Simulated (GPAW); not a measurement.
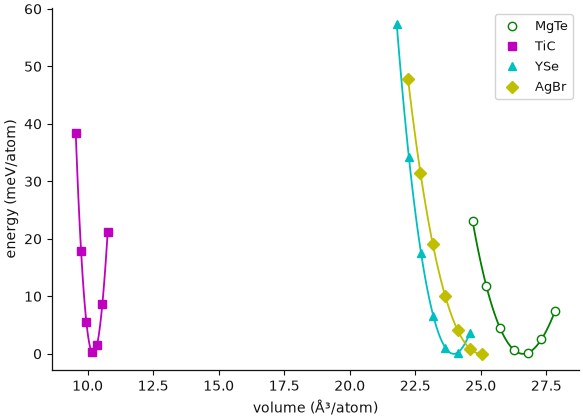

The picture above shows the energy against volume, with one curve for each compound, for AgBr, MgTe, TiC and YSe (all in space group Fm-3m (No. 225)).

How it was computed, with GPAW 26.7.0: PAW DFT in plane waves, on a grid or in atomic orbitals, no spin polarisation; energies at scaled volumes of the given cell, shape and fractions fixed, counted from the fit's minimum, third-order Birch-Murnaghan fit. Level: PBE.

```tsv
setting	value
occupations	Fermi–Dirac
smearing width	0.05 eV
potentials	GPAW PAW data sets (gpaw data 1.2.1)
```

Settings that differ: MgTe: wave cutoff 800 eV, k mesh 8×8×8; TiC: wave cutoff 800 eV, k mesh 11×11×11; YSe: wave cutoff 600 eV, k mesh 8×8×8; AgBr: wave cutoff 600 eV, k mesh 8×8×8.

Tabulate the plotted points.

MgTe:
| volume (Å³/atom) | energy (meV/atom) |
| --- | --- |
| 24.69 | 23.12 |
| 25.21 | 11.81 |
| 25.74 | 4.47 |
| 26.26 | 0.70 |
| 26.79 | 0.16 |
| 27.31 | 2.51 |
| 27.84 | 7.49 |

TiC:
| volume (Å³/atom) | energy (meV/atom) |
| --- | --- |
| 9.55 | 38.39 |
| 9.75 | 17.95 |
| 9.95 | 5.51 |
| 10.16 | 0.28 |
| 10.36 | 1.54 |
| 10.56 | 8.72 |
| 10.77 | 21.22 |

YSe:
| volume (Å³/atom) | energy (meV/atom) |
| --- | --- |
| 21.79 | 57.29 |
| 22.26 | 34.16 |
| 22.72 | 17.50 |
| 23.19 | 6.66 |
| 23.65 | 1.07 |
| 24.11 | 0.21 |
| 24.58 | 3.60 |

AgBr:
| volume (Å³/atom) | energy (meV/atom) |
| --- | --- |
| 22.23 | 47.86 |
| 22.70 | 31.52 |
| 23.17 | 19.06 |
| 23.64 | 10.05 |
| 24.12 | 4.10 |
| 24.59 | 0.86 |
| 25.06 | 0.02 |

Note: the fit and the printed pressures may not fully agree, or the minimum may lie near the end of the range (AgBr).

Run times: 4 timed runs behind this (PBE equation of state; inputs of 2 atoms) needed 1.8 to 2.5 min of wall time each, on one thread of various Arm Neoverse and Intel Xeon processors. The hosts were shared with other jobs.
